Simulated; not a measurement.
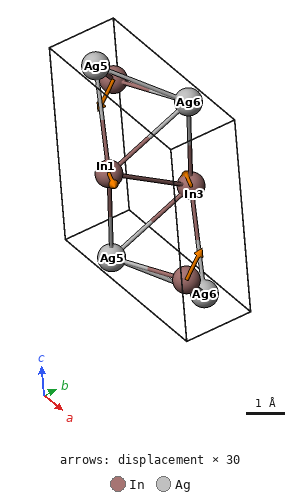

A relaxation of crystalline In2Ag (set up in I4/mcm). The starting structure is drawn; orange arrows show the displacements (the part carried along by the change of the cell is left out), 30 times their true length.

Style: ball-and-stick. Shown: the cell of the calculation, slightly off an axis.

The run lets cell and atoms move.

Theory: Kohn-Sham DFT of a periodic cell, PBEsol, built-in PAW.

Input
```yaml
crystal:
  lattice:
    - [-3.4345, 3.4345, 2.802]
    - [3.4345, -3.4345, 2.802]
    - [3.4345, 3.4345, -2.802]
  atoms:
    - { symbol: In, position: [0.342, 0.158, 0.5] }
    - { symbol: In, position: [0.842, 0.342, 0.184] }
    - { symbol: In, position: [0.658, 0.842, 0.5] }
    - { symbol: In, position: [0.158, 0.658, 0.816] }
    - { symbol: Ag, position: [0.25, 0.25, 0.0] }
    - { symbol: Ag, position: [0.75, 0.75, 0.0] }
hamiltonian:
  xc: pbesol
  pseudopotentials: { kind: paw }
kpoints:
  mp_grid: { grid: [6, 6, 6] }
scf:
  occupations: { method: fermi_dirac, width: 0.05 }
output:
  forces: true
  stress: true
  eigenvalues: true
  write_density: true
  write_potential: true
  elf: true
  volumetric_format: npy
relax:
  f_tol: 0.01
  max_steps: 40
  cell: { stress_tol: 0.05 }
```

Command:
```bash
dft run input.yaml --threads 2 --pin off --max-ram 5632MiB --backend cpu --events-out ev --progress --plain --runs-dir out
```

> Atoms of which element are displaced furthest, and by how much?

Indium: up to 0.034 Å, against 0.000 Å for silver.

> What happened in the run?

The energy falls by 16.6 meV per cell of the calculation in 3 accepted moves (4 points after the start). The largest force component goes from 0.11 to 0.0027 eV/Å. The pressure goes from −0.83 to −0.03 GPa. At 1 point the geometry stayed and the basis and grid were re-selected for the new cell (energy shift of 0.5 meV per cell of the calculation at most each time). The largest moves relative to the cell, 0.034 Å, are those of In atoms. Ag stays in place. The drawn cell changes as follows: a = b = c 5.607 → 5.582 Å (−0.4 %), α 104.5° → 104.3°, β 104.5° → 104.3°, γ 120.0° → 120.3°; the volume changes by −1.5 %. Some distances before and after: In–In 3.070 → 2.993 Å, Ag–Ag 2.802 → 2.778 Å, In–In 3.324 → 3.337 Å. The space group stays I4/mcm (No. 140).

Timing: the PBEsol cell relaxation behind this (6 atoms in its input) needed 18 s of wall time on 2 threads of Intel Xeon 6975P-C (Granite Rapids), with a peak memory of 0.61 GiB. The host was shared with other jobs. The program was a development build.
